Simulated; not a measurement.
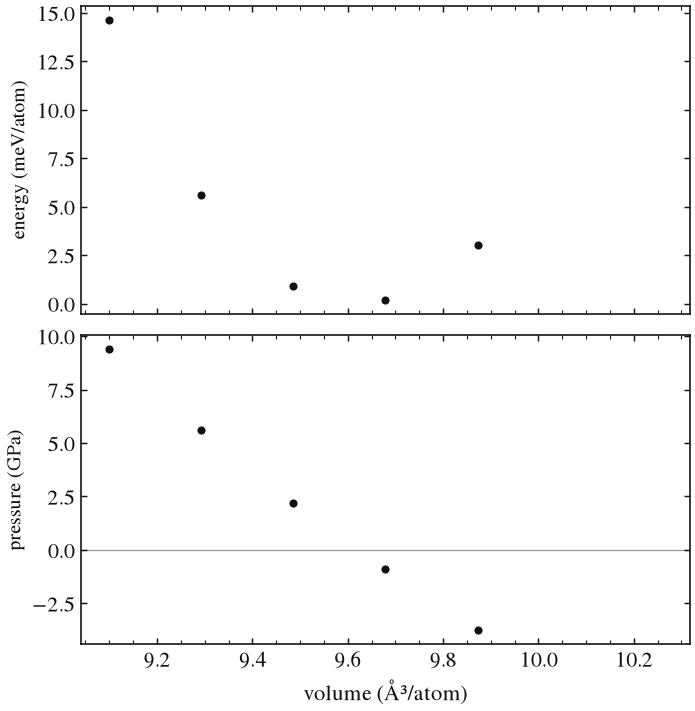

Plotted: energy and pressure against volume for MgB₂, space group P6/mmm (No. 191).

Cell as given: a = 3.085 Å, b = 3.085 Å, c = 3.523 Å, α = 90.00°, β = 90.00°, γ = 120.00°; 3 atoms.

How it was computed, with an electronic-structure code: plane-wave DFT, no spin polarisation; energies at scaled volumes of the given cell, shape and fractions fixed, counted from the fit's minimum, third-order Birch-Murnaghan fit. Level: PBE.

| setting | value |
| --- | --- |
| k mesh | 10×10×8 |
| occupations | Fermi–Dirac |
| smearing width | 0.05 eV |
| potentials | PseudoDojo stringent |
| wave cutoff | 1143 eV |
| density cutoff | 4572 eV |

The points at volume 10.07 Å³/atom and 10.26 Å³/atom are left out of the plot. What values does the calculation give there?

```
volume (Å³/atom)  energy (meV/atom)  pressure (GPa)
           10.07               9.12           -6.33
           10.26              18.21           -8.69
```

Limits of the calculation: the atomic fractions, and in a volume scan the shape, are frozen while scaling, which makes layered, chain and framework solids too stiff.

Cost: the PBE equation of state behind this (3 atoms in its input) took 8.6 s of wall time on 2 threads of Intel Xeon Platinum 8581C (Emerald Rapids). The host was shared with other jobs. The program was a development build.
